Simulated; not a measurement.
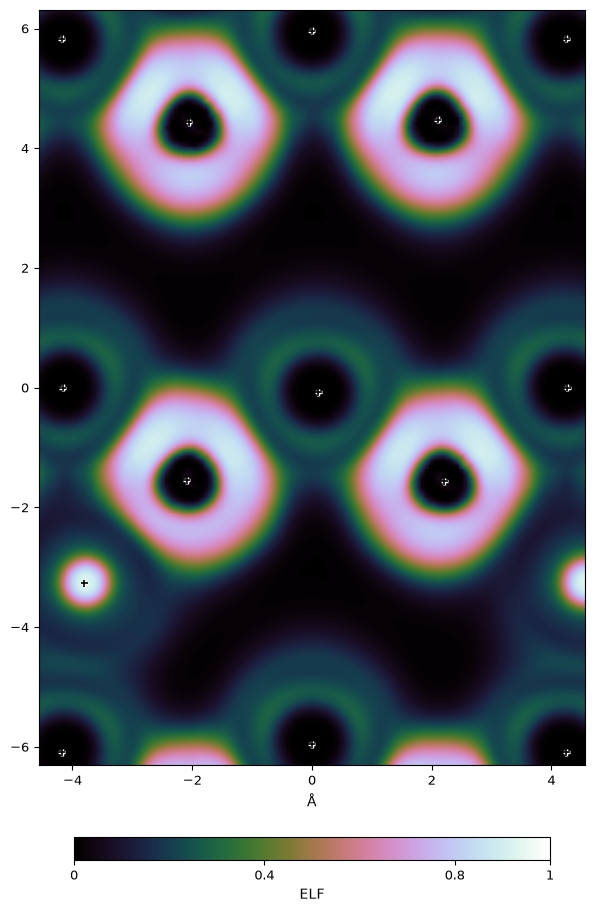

The ELF on a plane through atoms (crosses mark nuclei in the plane).

These are results of DFT PBE, scalar-relativistic, plane waves, PAW, not measurements.

Candidates:
A. MgSi$_{32}$ (cell charge +2, with a compensating background) (cell with a defect), a = 9.22 Å, b = 9.22 Å, c = 9.99 Å, α = 116.09°, β = 116.09°, γ = 92.69°. 
B. In$_{16}$P$_{15}$ (cell charge −1, with a compensating background) (cell with a defect), a = 10.32 Å, b = 10.32 Å, c = 10.32 Å, α = 109.47°, β = 109.47°, γ = 109.47°. 
C. In$_{8}$CuP$_{8}$ (cell charge +1, with a compensating background) (cell with a defect), a = 8.43 Å, b = 8.43 Å, c = 8.43 Å, α = 60.00°, β = 60.00°, γ = 60.00°. Computed without spin polarisation.

Which candidate gave the map?

Answer. Candidate C: In$_{8}$CuP$_{8}$ on the (011̄) plane of the calculation cell, which holds In, P and Cu. Cu–P (2.44 Å): the ELF peaks at about 0.75 in the valence shell of P, 0.9 Å from its nucleus, and is about 0.40 at the midpoint. In–P (2.54 Å): the ELF peaks at about 0.90 in the valence shell of P, 0.9 Å from its nucleus, and is about 0.55 at the midpoint.

Run times: 3 timed runs behind this (PBE relaxation; inputs of 17 to 33 atoms) took 88 s to 13 min of wall time each, on 4 threads of Arm Neoverse N1 or Arm Neoverse V1. Launch command of the longest: `dft run input.yaml --threads 4 --pin off --max-ram 8192MiB --backend cpu --events-out ev --progress --plain --runs-dir out`. The hosts were shared, and the program was a development build.
